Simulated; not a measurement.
# A point defect in In2O3: what the electrons do

Supercell: a = 7.97 Å, b = 7.97 Å, c = 7.97 Å, α = 87.00°, β = 87.00°, γ = 87.00°.

Level of theory: DFT PBE, scalar-relativistic, plane waves, PAW.

Core electrons are frozen (PAW), so the maps are meaningful between the atoms, not at the nuclei.

## 1. The defect

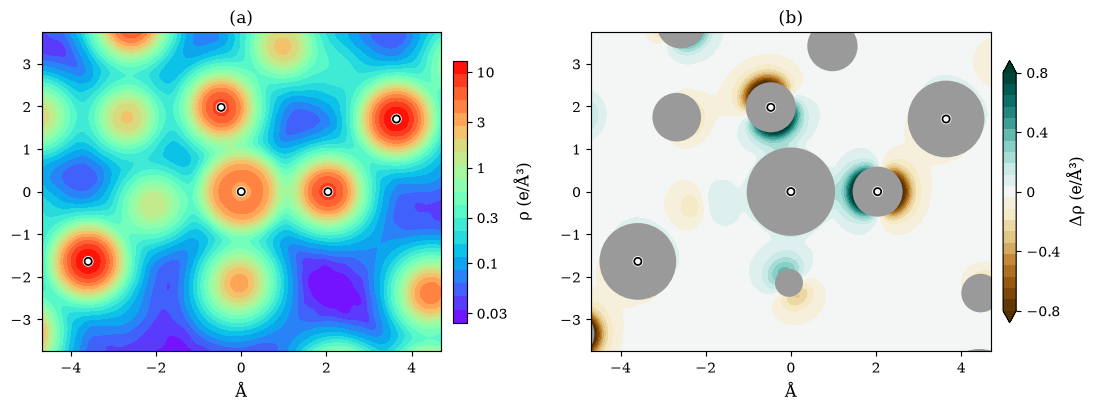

A point defect in In2O3, in a 40-site supercell (relaxed): (a) valence pseudo-density and (b) its difference from the perfect crystal, on a plane through the defect site (centre) and two of its neighbours; periodic copies of the defect may show near the edges. Circles mark nuclei; grey discs cover the cores in (b).

Host space group R-3c; k mesh 3×3×3, Gaussian smearing of 0.05 eV; spin-polarised. Periodic copies of the defect are only 8.0 Å apart, so its states may overlap. The defect started at one place with small seeded moments; other sites and spin states weren't tried.

Which defect is it: Zr on an indium site, an indium vacancy or interstitial Li?

Answer. Zr on an indium site: the site holds an atom whose density differs from that of its host twins. Counted by group (filled d shells left out), the cell holds 1 valence electron more than the perfect one, and no moment. The electron count is odd, yet no moment remains: both spins share partly filled bands (by smearing, or filled at some k-points only), which isn't shown to be the ground state.

## 2. States near the Fermi level

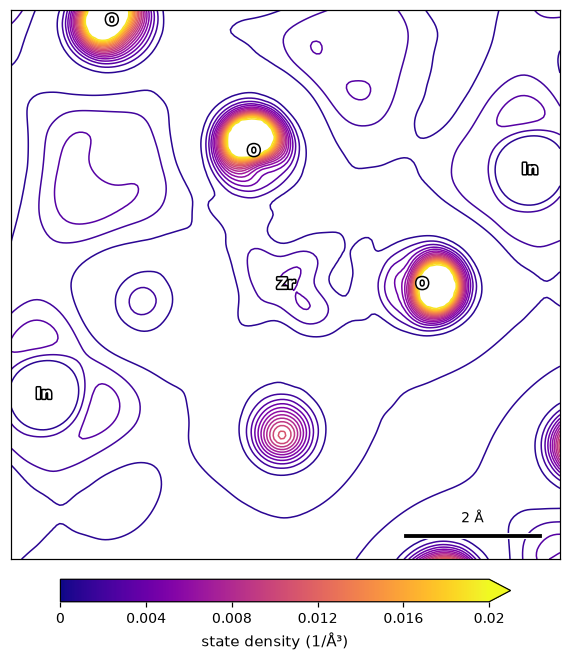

Zr on an indium site in In2O3 (40-site supercell, relaxed). Density of the Kohn–Sham states between −0.25 and +0.25 eV from the Fermi level, scaled to one electron: a map on a plane through the defect site (centre) and two of its neighbours; periodic copies of the defect may show near the edges.

Describe this state.

Answer. The state is spread over much of the cell: about 15 % lies on the seven atoms within 2.2 Å of the site, out of 40.
Shares are sums over atomic cells sized by the Bader volumes.
Projected on a minimal set of atomic orbitals, a measure other than the cells, its character is In 5s (35 %), O 2p (25 %) and O 2s (20 %).
The window holds 1.0 one-electron states a cell.
The perfect supercell's gap on this k mesh is 1.3 eV (semilocal functionals narrow gaps, and a coarse mesh can miss the band edges).
The defect cell has no gap at its Fermi level, and these states belong to a host band.

## 3. Changing the charge

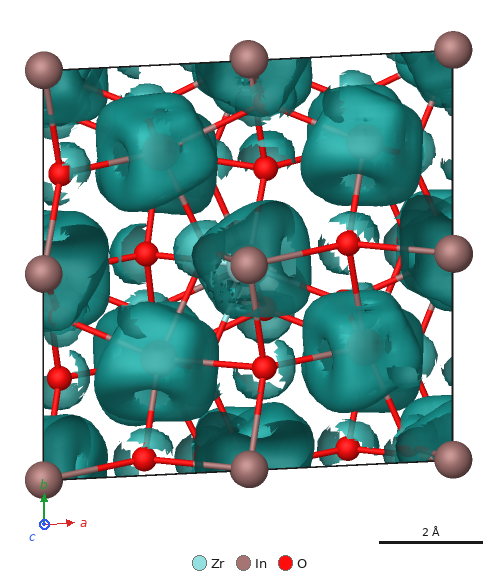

Zr on an indium site in In2O3 (40-site supercell, charge +1 at the neutral defect's positions). Change of density from the neutral defect, for each electron removed, positive where density is lost: teal surfaces at +0.003, none at −0.003 1/Å³, in the supercell (defect at the centre) seen along the c axis (the regions close to the nuclei are left out). Cores are masked to 1.0 Å (Zr), 0.9 Å (In) and 0.6 Å (O).

Host space group R-3c; k mesh 3×3×3, Gaussian smearing of 0.05 eV; spin-polarised; the charge is compensated by a uniform background, with no correction for the cell's size. Periodic copies of the defect are only 8.0 Å apart, so its states may overlap. The defect started at one place with small seeded moments; other sites and spin states weren't tried.

Does the defect hold the charge?

Answer. The map is the change of the whole density, so it holds the host's screening as well as the carrier: under 10 % of it stands above the even share that like atoms far from the site hold, and about 15 % lies on the seven atoms within 2.2 Å of the site, out of 40.
Shares are sums over atomic cells sized by the Bader volumes.
Neither charge state keeps a moment in this calculation; in the one with an odd electron count both spins share partly filled bands, which isn't shown to be the ground state.
The neutral cell has no gap at its Fermi level: its highest electrons sit in a partly filled band, so moments needn't be whole; PBE's narrow gaps, its spreading of carriers and the small cell can add to this.

Run times: 5.4 min (neutral defect), 8.9 s (perfect supercell), 12 min (state densities) and 5.4 min (charged defect), on 4 threads of Arm Neoverse V2, on a shared host.
